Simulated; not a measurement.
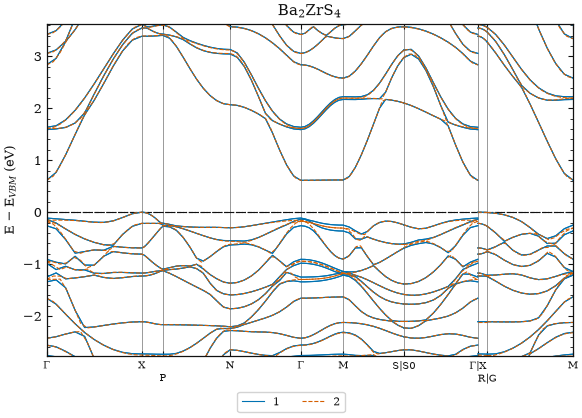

Band structures of Ba₂ZrS₄, space group I4/mmm (No. 139), 7 atoms in the cell, by two methods on the same cell. Each is counted from its own valence-band top.

> Which curve is which? The methods: PBE+SOC, PBE.

1 is PBE+SOC; 2 is PBE. PBE+SOC gives a gap of 0.61 eV along the path and PBE gives a gap of 0.61 eV along the path. Spin-orbit coupling splits levels that are degenerate without it.

Settings. PBE+SOC: DFT PBE, spin-orbit coupling, plane waves, PAW, 8×8×8 k mesh, 420 eV cutoff. PBE: DFT PBE, scalar-relativistic, plane waves, PAW, no spin polarisation, 8×8×8 k mesh, 420 eV cutoff.

Timing: of two timed runs behind this (inputs of 7 atoms), the shorter took 79 s of wall time and the longer 4.3 min, on 2 threads of Arm Neoverse V2. The hosts were shared with other jobs. The program was a development build.
